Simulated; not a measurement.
The cell of InCuO2 in space group R-3m. Origin of the cell: the end point of a relaxation in a fixed cell with DFT PBE+U, scalar-relativistic, plane waves, PAW.

```
In Cu O
1.0
     3.29220    0.00000    0.00000
    -1.64610    2.85113    0.00000
     0.00000    0.00000   17.38800
In Cu O
3 3 6
Direct
  0.66667 0.33333 0.83333
  0.33333 0.66667 0.16667
  0.00000 0.00000 0.50000
  0.00000 0.00000 0.00000
  0.66667 0.33333 0.33333
  0.33333 0.66667 0.66667
  0.33333 0.66667 0.77247
  0.00000 0.00000 0.89420
  0.00000 0.00000 0.10580
  0.66667 0.33333 0.22753
  0.66667 0.33333 0.43913
  0.33333 0.66667 0.56087
```

Q: Take as void every point where the procrystal density (the sum of the densities of spherically averaged neutral Hartree-Fock atoms) is below 0.01 e/bohr³. From Rb on the atoms have core potentials, so only their outer electrons count. What do the voids look like?

A: The voids take about 15 % of the cell (24 Å³ of 163.2 Å³) and are bounded by about 84 Å² of surface per cell. Where they connect, they form a two-dimensional network in layers parallel to (001).

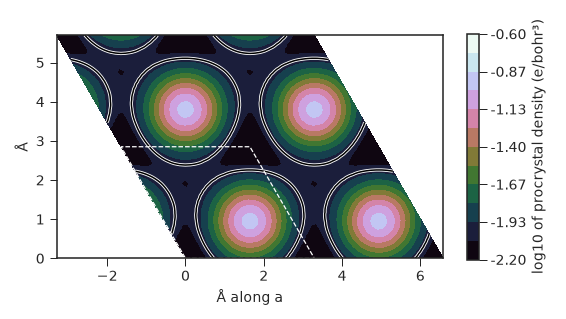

The procrystal density on the section z = 0.281 (parallel to a and b; the dashed line is one cell); the black line bounds the voids.

The PBE+U relaxation behind this (4 atoms in its input) took 25 s (wall time) on one thread (processor not recorded). The program was a development build.
